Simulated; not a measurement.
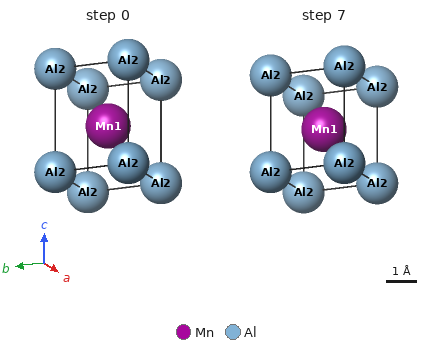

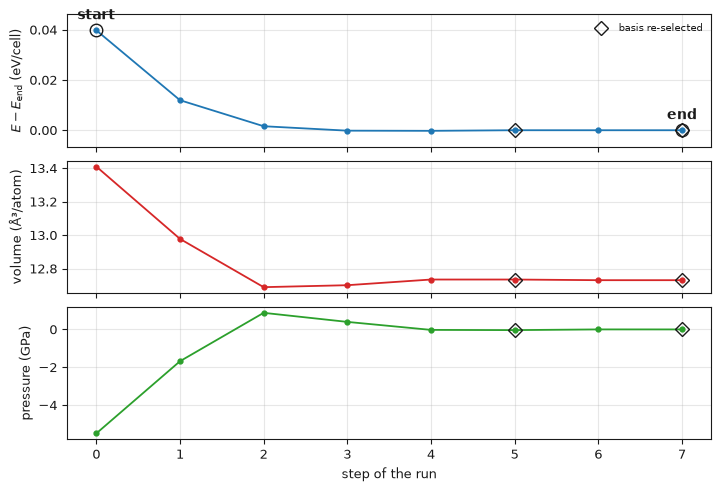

First and last geometry of a relaxation of solid MnAl (set up in P4/mmm), with the history of the run. A spheres-only model of the cell of the calculation, seen from a free direction.

Theory: DFT PBEsol, scalar-relativistic, plane waves, PAW.

Input file:
```yaml
crystal:
  lattice:
    - [2.7137062549, 0.0, 0.0]
    - [0.0, 2.7137062549, 0.0]
    - [0.0, 0.0, 3.64199868]
  atoms:
    - { symbol: Mn, position: [0.5, 0.5, 0.5], spin: 2.64 }
    - { symbol: Al, position: [0.0, 0.0, 0.0] }
basis:
  ecutwfc: 420
kpoints:
  mp_grid: { grid: [16, 16, 12] }
hamiltonian:
  xc: pbesol
scf:
  occupations: { method: gaussian, width: 0.1 }
output:
  forces: true
  stress: true
  eigenvalues: true
  populations: true
magnetization:
  spin_polarized: true
relax:
  adjacent_minimum: "off"
  f_tol: 0.005
  max_steps: 80
  cell: { stress_tol: 0.05 }
```

What do the curves and the structures tell?

It converged. After 5 accepted moves (7 points after the start) the energy has fallen by 39.8 meV per cell of the calculation. All forces vanish by symmetry, so only the cell relaxes. The pressure goes from −5.50 to 0.00 GPa. The SCF was repeated twice at an unchanged geometry on a basis and grid sized afresh for the cell, which shifted the energy by 0.2 meV per cell of the calculation at most. The atoms keep their places relative to the cell (all moves are under 0.005 Å). The drawn cell changes as follows: a = b 2.714 → 2.733 Å (+0.7 %), c 3.642 → 3.409 Å (−6.4 %); the volume changes by −5.1 %. Some distances before and after: Mn1–Al2 2.645 → 2.577 Å, Al2–Al2 2.714 → 2.733 Å, Mn1–Mn1 2.714 → 2.733 Å. The space group stays P4/mmm (No. 123). The run took about 3 core-minutes on a shared host.

```json
{"step": "0", "E − E(0), meV/atom": "0.00", "pressure, GPa": "-5.50", "volume, Å³/atom": "13.410", "note": ""}
{"step": "1", "E − E(0), meV/atom": "-13.92", "pressure, GPa": "-1.68", "volume, Å³/atom": "12.978", "note": ""}
{"step": "2", "E − E(0), meV/atom": "-19.10", "pressure, GPa": "0.88", "volume, Å³/atom": "12.690", "note": ""}
{"step": "3", "E − E(0), meV/atom": "-19.98", "pressure, GPa": "0.40", "volume, Å³/atom": "12.701", "note": ""}
{"step": "4", "E − E(0), meV/atom": "-20.02", "pressure, GPa": "-0.02", "volume, Å³/atom": "12.735", "note": ""}
{"step": "5", "E − E(0), meV/atom": "-19.90", "pressure, GPa": "-0.04", "volume, Å³/atom": "12.735", "note": "same geometry, new basis"}
{"step": "6", "E − E(0), meV/atom": "-19.90", "pressure, GPa": "0.00", "volume, Å³/atom": "12.731", "note": ""}
{"step": "7", "E − E(0), meV/atom": "-19.90", "pressure, GPa": "0.00", "volume, Å³/atom": "12.731", "note": "same geometry, new basis"}
```
